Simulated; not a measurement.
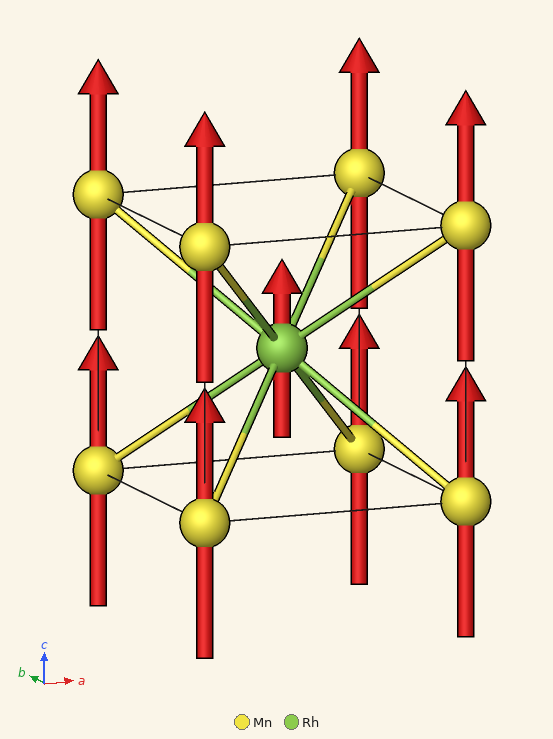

Structure drawing (ball-and-stick), viewed slightly off an axis. Lines trace the edges of the simulation cell. Arrows are the site magnetic moments above 0.25 μB; longer means larger, and red and blue are up and down (without spin-orbit coupling the axis itself is arbitrary).

This is the state reached for MnRh. Theory: DFT PBE, scalar-relativistic, plane waves, PAW. Numerical settings: 420 eV cutoff, k-points on a 14×14×14 grid, Gaussian smearing of 0.1 eV, collinear spins.

> What do the arrows say about the order?

Ferromagnetic (within this cell). Site moments: 1 Mn +3.5 μB and 1 Rh +0.5 μB. The net spin moment of the whole cell is 4.1 μB.

Starting structure: a structure as deposited in the Crystallography Open Database. Earlier steps of the study may have refined or changed the cell and positions. It was run through an electronic-structure code as a DFT input.

Cost: a run of the PBE single point behind this (2 atoms in its input) took 37 s (wall time) on one thread (processor not recorded). The program was a development build.
